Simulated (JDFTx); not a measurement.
## A series of single points on W₂C

System: W₂C (3 atoms in the cell).
Method: Kohn-Sham DFT of a periodic cell, PBE, PseudoDojo-SR-PBE-0.5-standard, no spin polarisation (JDFTx 1.7.0 (patched build)).

The 7 runs differ only in the geometry, by an even scaling of the cell at fixed fractional positions. The structure derives from a Materials Project entry.

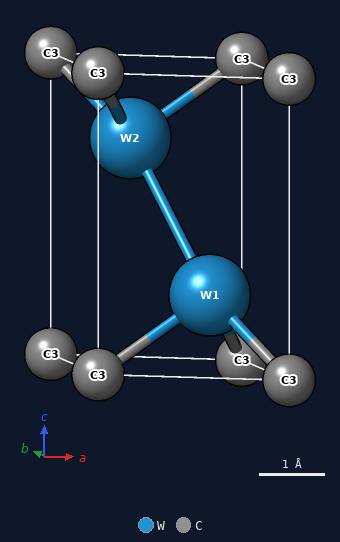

Figure 1. The structure of run 4 (ball-and-stick view of the cell of the calculation, seen slightly off an axis; atoms are numbered from 1 in the order of the input).

## Input of run 4
```
lattice \
    5.8015454535    -2.9007727267     0.0000000000 \
    0.0000000000     5.0242857438     0.0000000000 \
    0.0000000000     0.0000000000     8.8409476138
coords-type Lattice
ion W      0.6666666667     0.3333333333     0.2536690000 1
ion W      0.3333333333     0.6666666667     0.7463310000 1
ion C      0.0000000000     0.0000000000     0.0000000000 1

ion-species pseudo/W.upf
ion-species pseudo/C.upf
elec-cutoff 41
elec-ex-corr gga-PBE
kpoint-folding 10 10 6
elec-smearing Fermi 0.0018374661
elec-n-bands 23
electronic-SCF nIterations 100 energyDiffThreshold 1e-08
electronic-minimize nIterations 30 energyDiffThreshold 1e-7
forces-output-coords Cartesian

dump-name run.$VAR
dump End Ecomponents EigStats BandEigs Kpoints Forces Stress ElecDensity Dtot KEdensity
```

Command:
```bash
jdftx -c 1 -i W2C.in -o W2C.out
```

Lattice vectors (Å) and fractional positions of run 4:
```
   3.070046    0.000000    0.000000
  -1.535023    2.658738    0.000000
   0.000000    0.000000    4.678428
W   0.666667  0.333333  0.253669
W   0.333333  0.666667  0.746331
C   0.000000  0.000000  0.000000
```

Run 6 differs from it as follows:
```diff
-    5.8015454535    -2.9007727267     0.0000000000 \
-    0.0000000000     5.0242857438     0.0000000000 \
-    0.0000000000     0.0000000000     8.8409476138
+    5.8778903328    -2.9389451665     0.0000000000 \
+    0.0000000000     5.0904023488     0.0000000000 \
+    0.0000000000     0.0000000000     8.9572892136
```

## Results, with one run withheld

```csv
run,volume per atom (Å³),"free energy per atom, from the lowest run given (meV)",pressure (GPa)
1,11.965,45.07,21.62
2,12.220,17.52,13.02
3,12.475,2.94,5.30
4,12.729,0.00,−1.64
5,12.984,7.53,−7.88
6,13.238,?,?
7,13.493,49.85,−18.52
```

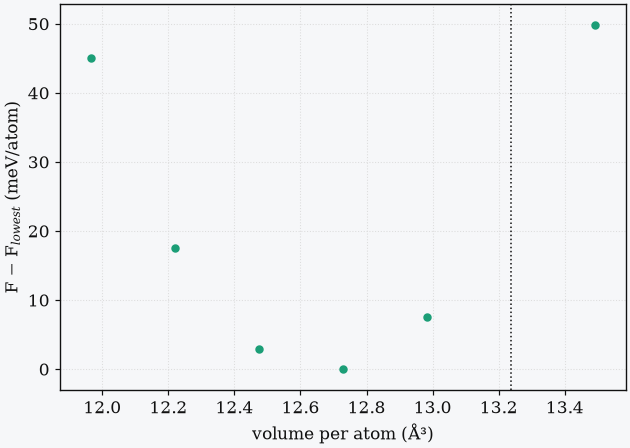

Figure 2. Free energy per atom of the runs given; the dotted line marks run 6.

Estimate the energy of run 6 from the others.

A cubic polynomial in V^(−2/3) (the Birch–Murnaghan form), fitted to the 6 runs given, misses them by under 0.01 meV per atom. With x = V^(−2/3) − 0.18441 Å⁻², it reads F = −0.13609 + 721.41 x + 8.8196e+05 x² + 5.9538e+05 x³ (meV per atom). At run 6 it gives 24.41 meV per atom, and the run itself gives 24.46. The slope of the fit gives a pressure −dF/dV of −13.40 GPa there, and the run prints −13.48 GPa. The two needn't agree exactly: the fit is approximate, and the printed stress carries an error of its own. The fit has its minimum at 12.670 Å³ per atom, where V d²F/dV² gives 335 GPa. Cell shape and fractional positions are held, so this is the stiffness under even scaling; the relaxed bulk modulus wasn't computed.

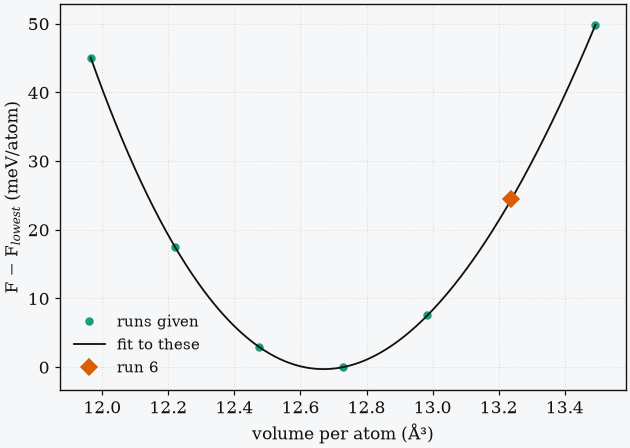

Figure 3. The fit and the withheld run.

## Some lines of the output (run 6)
```
[...]
unit cell volume = 268.009
     Etot =     -143.7687279073167019
        F =     -143.7694318494232562
	HOMO-LUMO gap: +0.000588
	Optical gap  : +0.012934 at state 14 ( [ +0.000000 +0.200000 -0.333333 ] spin 0 )
```

Notes: Spin–orbit coupling is left out, which matters for W.

Cost: 7 timed runs behind this (PBE equation of state; inputs of 3 atoms) needed 2.8 to 3.1 min of wall time each (median 2.9 min), on one thread of Arm Neoverse V2. The hosts were shared, so the times are rough.
